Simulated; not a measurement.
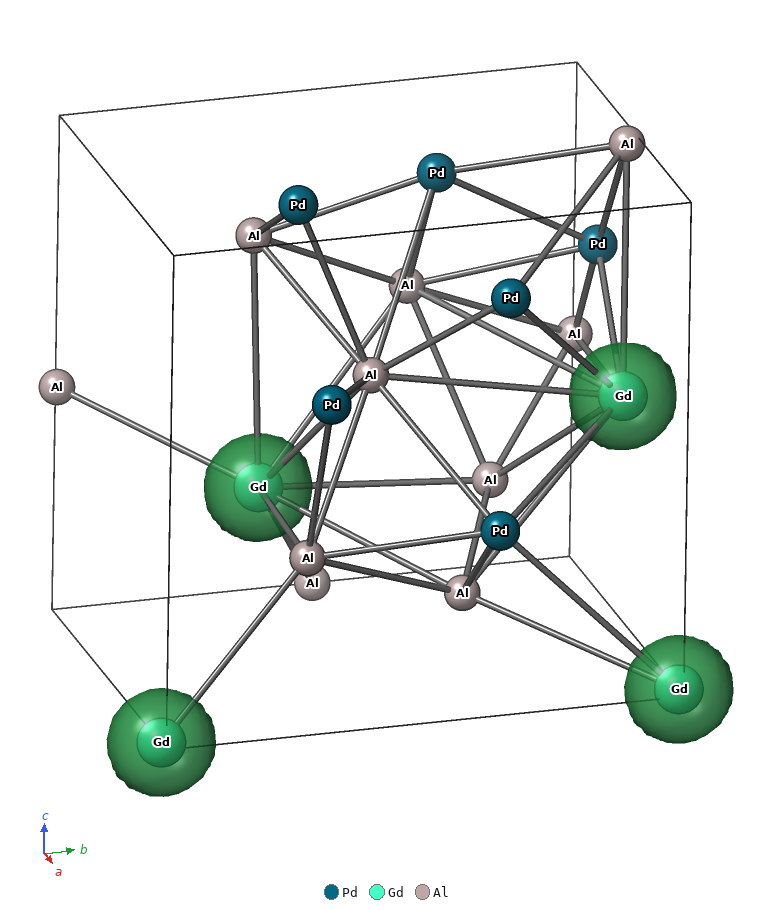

*GdAl3Pd2 (cell with a defect). Isosurface of the magnetisation density (up minus down) at +1 e/Å³ (green), seen slightly off an axis. Sticks mark near contacts.*

Spin-polarised.

Method: DFT PBE, scalar-relativistic, plane waves, PAW.

In a PAW calculation such maps are meaningful between the atoms, not at the nuclei.

```yaml
crystal:
  lattice:
    - [-2.71323, -4.69946, 4.22633]
    - [5.42647, 0.00000, 4.22633]
    - [-2.71323, 4.69946, 4.22633]
  atoms:
    - { symbol: Pd, position: [0.80569, 0.69772, 0.78363] }
    - { symbol: Gd, position: [0.97843, 0.99518, 0.00922] }
    - { symbol: Gd, position: [0.32576, 0.32241, 0.30518] }
    - { symbol: Al, position: [0.03146, 0.49610, 0.00980] }
    - { symbol: Al, position: [0.29651, 0.77737, 0.26319] }
    - { symbol: Al, position: [0.62569, 0.46946, 0.60150] }
    - { symbol: Al, position: [0.83698, 0.30466, 0.30911] }
    - { symbol: Al, position: [0.17354, 0.63855, 0.63636] }
    - { symbol: Al, position: [0.51940, 0.98225, 0.98461] }
    - { symbol: Al, position: [0.66370, 0.64425, 0.15297] }
    - { symbol: Al, position: [0.03490, 0.99522, 0.46070] }
    - { symbol: Al, position: [0.33155, 0.30453, 0.81826] }
    - { symbol: Gd, position: [0.61273, 0.96061, 0.50253] }
    - { symbol: Pd, position: [0.98265, 0.31413, 0.65942] }
    - { symbol: Pd, position: [0.38362, 0.64520, 0.92344] }
    - { symbol: Pd, position: [0.95023, 0.65134, 0.35879] }
    - { symbol: Pd, position: [0.26872, 0.98509, 0.70911] }
    - { symbol: Pd, position: [0.66902, 0.31423, 0.97484] }
```

**Which atoms carry the moments, and with what signs?**

The largest spin moments sit on Gd: +7.0 μB (×3) in one cell of 18 atoms: parallel moments (a ferromagnetic arrangement) in this solution. The cell of the calculation (18 atoms) carries 21.4 μB of net spin moment.

The PBE relaxation behind this (18 atoms in its input) needed 7.7 min (wall time) on 8 threads of Arm Neoverse V2, with a peak memory of 2.2 GiB. The command was `dft run input.yaml --threads 8 --pin off --max-ram 14336MiB --backend cpu --events-out ev --progress --plain --runs-dir out`. The host was shared, so the time is rough. The program was a development build.
